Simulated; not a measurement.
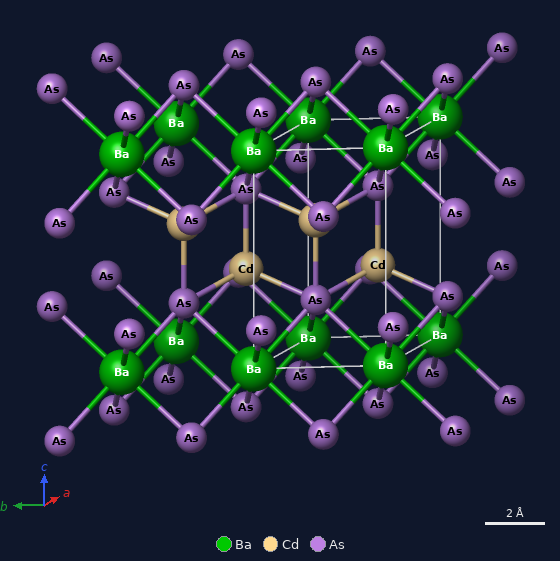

The starting point is a crystal of BaCd$_{2}$As$_{2}$ (built on the database structure type) at its r2SCAN-relaxed geometry. The picture is a ball-and-stick view of the cell of the calculation, repeated 1 × 2 × 1 with one cell outlined, seen from a free direction.

Level of theory: DFT, r2SCAN, plane waves, PAW. Set-up: plane-wave cutoff 500 eV; k-point mesh 6 × 6 × 4; occupations fixed; no spin polarisation.

The variant: All lengths are scaled by +0.9 % (volume +2.8 %). The atoms were relaxed with r2SCAN under that strain, and this is a single point on that geometry.

Input file:
```yaml
crystal:
  lattice:
    - [4.5909610119, 0.0, 0.0]
    - [-2.295480506, 3.9758888641, 0.0]
    - [0.0, 0.0, 7.805702947]
  atoms:
    - { symbol: Ba, position: [0.0, 0.0, 0.0] }
    - { symbol: Cd, position: [0.6666666667, 0.3333333333, 0.371034783] }
    - { symbol: Cd, position: [0.3333333333, 0.6666666667, 0.628965217] }
    - { symbol: As, position: [0.6666666667, 0.3333333333, 0.7344819359] }
    - { symbol: As, position: [0.3333333333, 0.6666666667, 0.2655180641] }
kpoints:
  mp_grid: { grid: [6, 6, 4] }
  band_path:
    path:
      - [0.0, 0.0, 0.0]
      - [0.5, 0.0, 0.0]
      - [0.3333333333, 0.3333333333, 0.0]
      - [0.0, 0.0, 0.5]
      - [0.5, 0.0, 0.5]
      - [0.3333333333, 0.3333333333, 0.5]
    npoints: 1
hamiltonian:
  xc: r2scan
scf:
  occupations: { method: fixed }
  n_extra_bands: 5
output:
  forces: true
  stress: true
  eigenvalues: true
  write_density: true
  write_potential: true
  elf: true
  volumetric_format: npy
```

Launched with:
```bash
dft run input.yaml --threads 4 --pin off --max-ram 4608MiB --backend cpu --events-out ev --progress --plain --runs-dir out
```

Q: What is the effect?

A: Energy change: +3.4 meV per atom. The pressure goes from 0.0 to −1.3 GPa. The forces stay under 0.01 eV/Å. Some distances before and after: As–Ba 3.328 → 3.365 Å, As–Cd 2.753 → 2.776 Å, As–Cd 2.822 → 2.837 Å. The space group stays P-3m1 (No. 164).

Run times: of two timed runs behind this (r2SCAN single point; inputs of 5 atoms), the shorter took 12 s of wall time and the longer 13 s, on 4 threads of Arm Neoverse N1. The hosts were shared, so the times are rough. The program was a development build.
